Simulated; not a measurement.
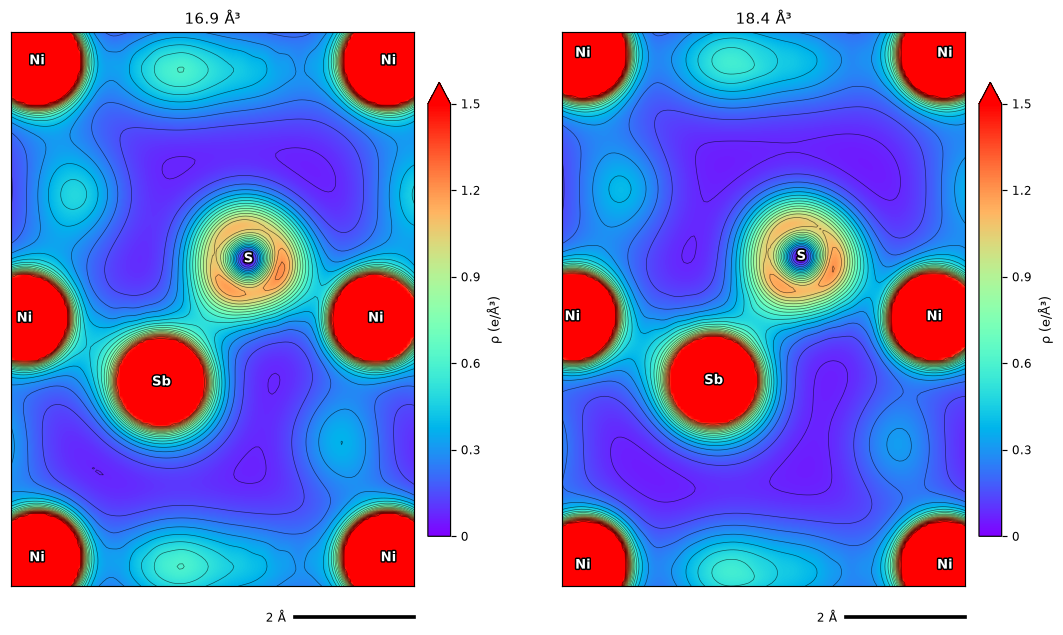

NiSbS. The valence pseudo-density of cells scaled evenly to different volumes (given per atom above each panel), on the (011) plane of each (indices in the axes of the cell below), at one length scale and on one colour scale.

Computed without spin polarisation.

All numbers below come from an electronic-structure code, DFT r2SCAN, scalar-relativistic, plane waves, PAW.

Core electrons are frozen (PAW), and the valence fields are smoothed inside the atomic spheres.

The largest cell:

```yaml
crystal:
  lattice:
    - [6.04928, 0.00000, 0.00000]
    - [0.00000, 6.04928, 0.00000]
    - [0.00000, 0.00000, 6.04928]
  atoms:
    - { symbol: Ni, position: [0.98548, 0.98548, 0.98548] }
    - { symbol: Ni, position: [0.51452, 0.01452, 0.48548] }
    - { symbol: Ni, position: [0.48548, 0.51452, 0.01452] }
    - { symbol: Ni, position: [0.01452, 0.48548, 0.51452] }
    - { symbol: Sb, position: [0.62460, 0.62460, 0.62460] }
    - { symbol: Sb, position: [0.87540, 0.37540, 0.12460] }
    - { symbol: Sb, position: [0.12460, 0.87540, 0.37540] }
    - { symbol: Sb, position: [0.37540, 0.12460, 0.87540] }
    - { symbol: S, position: [0.38186, 0.38186, 0.38186] }
    - { symbol: S, position: [0.11814, 0.61814, 0.88186] }
    - { symbol: S, position: [0.88186, 0.11814, 0.61814] }
    - { symbol: S, position: [0.61814, 0.88186, 0.11814] }
```

| volume (Å³/atom) | Ni–S contact in the plane (Å) | ρ at its midpoint (e/Å³) | pressure (GPa) | 
| --- | --- | --- | --- |
| 16.88 | 2.353 | 0.497 | 3.4 | 
| 17.40 | 2.384 | ? | ? | 
| 18.45 | 2.444 | 0.421 | −5.1 | 

Q: What values belong in the row with question marks?

A: Over the known rows ln ρ falls by 1.82 per Å of Ni–S distance (the line through the two), which gives 0.470 e/Å³ at 2.384 Å; the calculation gives 0.470 e/Å³. For the pressure, a straight line in volume between the neighbouring rows gives 0.6 GPa; the calculation gives 0.0, lower because pressure rises ever faster on compression.

Wall-clock times with 12 atoms in the input: r2SCAN cell relaxation, 2.3 min; r2SCAN relaxation (2 runs), 2.2 to 2.6 min each. They ran on 8 threads (processor not recorded). Launch command: `dft run input.yaml --threads 8 --pin off --max-ram 22528MiB --backend cpu --events-out ev --progress --plain --runs-dir out`. Each time covers all that its run computed. The program was a development build.
